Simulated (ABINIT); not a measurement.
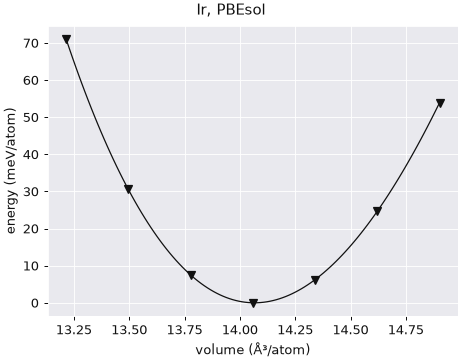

The picture above shows the energy against volume for Ir, space group Fm-3m (No. 225).

The given structure:
```
CELL_PARAMETERS angstrom
0.00000 1.91560 1.91560
1.91560 0.00000 1.91560
1.91560 1.91560 0.00000
ATOMIC_POSITIONS crystal
Ir 0.00000 0.00000 0.00000
```

Method: plane-wave DFT, no spin polarisation; energies at scaled volumes of the given cell, shape and fractions fixed, counted from the fit's minimum, third-order Birch-Murnaghan fit (ABINIT 10.8.3). Level: PBEsol.

k mesh 12×12×12; occupations Fermi–Dirac; smearing width 0.05 eV; potentials JTH PAW PBE v2.0; wave cutoff 462.6 eV; program settings ecut fine grid 925.187 eV.

This calculation gives: equilibrium volume 14.07 Å³/atom and bulk modulus 390 GPa.

Now the level changes from PBEsol to PBEsol with D3(BJ). What happens?

The equilibrium volume falls from 14.07 to 13.77 Å³/atom (−2.1 %) and the bulk modulus rises from 390 to 418 GPa (+7.2 %).

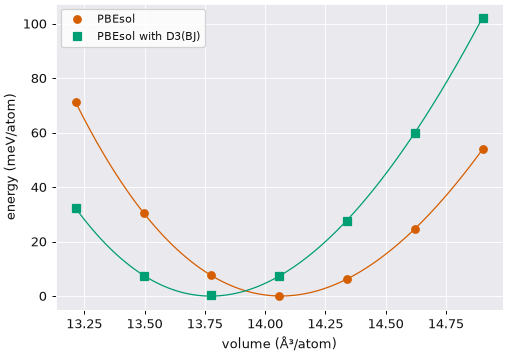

The two results together.

For both, limits of the calculation: pressures at fixed basis lie under the slope of the energies.

V0 and the bulk modulus come from third-order Birch–Murnaghan fits.

Wall-clock times: PBEsol equation of state, 56 s; PBEsol+D3(BJ) equation of state, 83 s. They ran on one thread of Arm Neoverse V1. The times give a sense of scale, and aren't a controlled comparison. The hosts were shared, so the times are rough.
